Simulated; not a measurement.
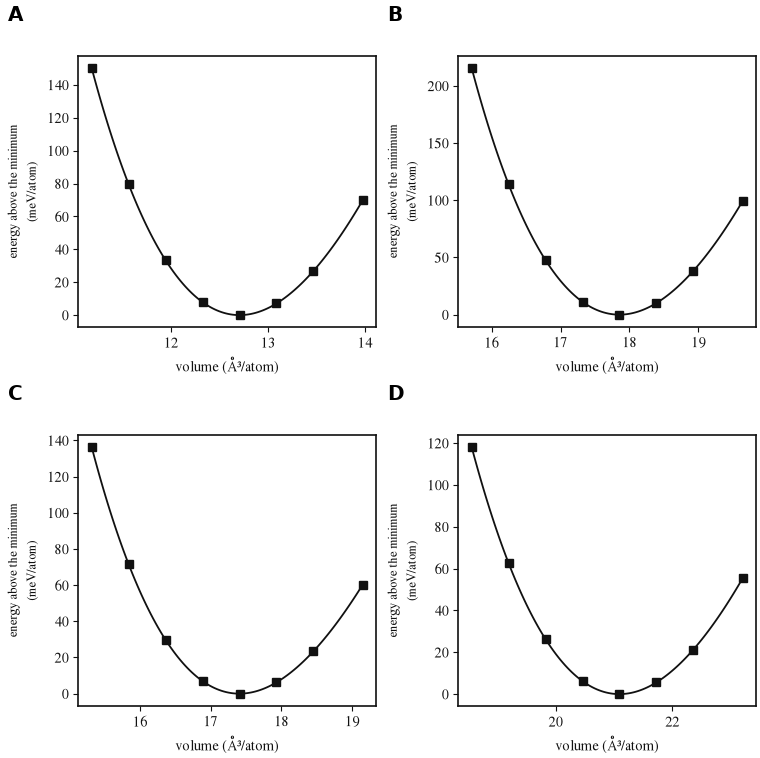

Each panel shows the energy above the minimum against volume for one of these solids: Ga₂Pt, Fm-3m (No. 225); KTaO₃, Pm-3m (No. 221); YIr₂, Fd-3m (No. 227); YS, Fm-3m (No. 225).

How it was computed, with an electronic-structure code: third-order Birch-Murnaghan fit to density functional energies at scaled volumes of the given relaxed cell, shape and atoms relaxed at each volume (as far as symmetry leaves them free); energies count from the fitted minimum; plane waves with PAW datasets, Γ-centred k mesh. Level: r2SCAN, no spin polarisation.

Question: Which panel belongs to which solid?

Answer: A is KTaO₃ (energy above the minimum from 0.0 meV/atom to 150.0 meV/atom, V0 12.71 Å³/atom, B0 209 GPa); B is YIr₂ (energy above the minimum from 0.0 meV/atom to 215.4 meV/atom, V0 17.85 Å³/atom, B0 212 GPa); C is Ga₂Pt (energy above the minimum from 0.0 meV/atom to 136.2 meV/atom, V0 17.41 Å³/atom, B0 134 GPa); D is YS (energy above the minimum from 0.0 meV/atom to 118.0 meV/atom, V0 21.09 Å³/atom, B0 99.4 GPa).

For YS, limits of the calculation: no spin polarisation, a magnetic state may lie lower.

Wall time of the runs with 2 to 6 atoms in the input, where recorded: r2SCAN single point (28 runs), 1.8 to 23 s each; r2SCAN cell relaxation (4 runs), 10 s to 2.6 min each. They ran on 1 to 2 threads of various AMD EPYC, Arm Neoverse and Intel Xeon processors. Each time covers all that its run computed. The hosts were shared, so the times are rough. The program was a development build.
